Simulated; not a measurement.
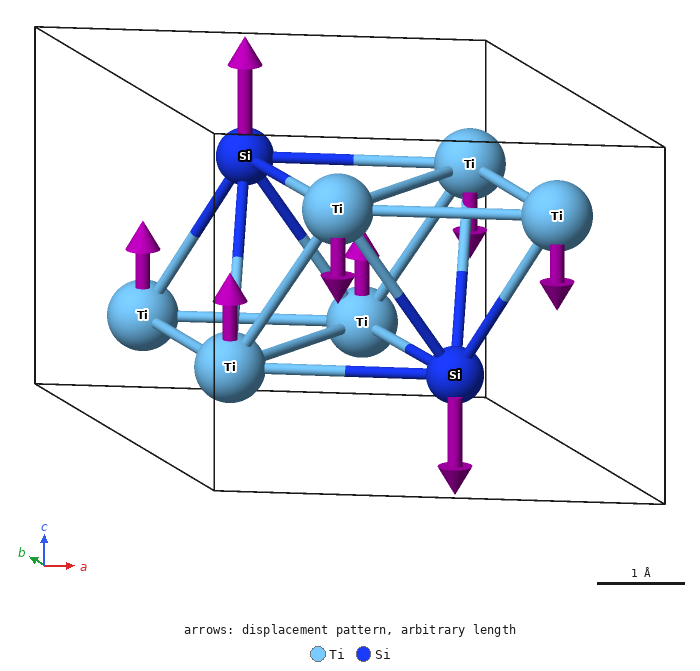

Normal modes of a crystal of Ti3Si relaxed at 25 GPa, at the zone centre. The optical levels lie at 67 (×2), 159 (×2), 196, 207 (×2), 233, 302 (×2), 305 (×2), 330, 334, 345, 375, 388 (×2), 407, 414 (×2) cm⁻¹. One mode is drawn. Displacements are drawn as purple arrows; their common scale and sign are arbitrary. Style: ball-and-stick. Shown: the cell of the calculation, slightly off an axis.

Computed with DFT LDA, scalar-relativistic, plane waves, PAW. Set-up: plane-wave cutoff 420 eV; k-point mesh 12 × 12 × 8; occupations fermi dirac; smearing width 0.15 eV; target pressure 25 GPa; no spin polarisation.

The frequencies depend somewhat on the k-mesh and the smearing.

> To which level does it belong?

The level at 233 cm⁻¹. This is the B₁g mode, optical level 5 of 14, counted from below, silent by symmetry (neither infrared- nor Raman-active). All motion is along c; atoms of one kind move against one another, with no net shift of any sublattice; the kinetic energy is shared as Ti 71 %, Si 29 %.

The LDA phonon run behind this took 23 min (wall time) on 2 threads of AMD EPYC 7R43 (Zen 3), with a peak memory of 5 GiB. The command was `dft run input.yaml --threads 2 --pin off --max-ram 6144MiB --backend cpu --events-out ev --progress --plain --runs-dir out`. The host was shared with other jobs. The program was a development build.
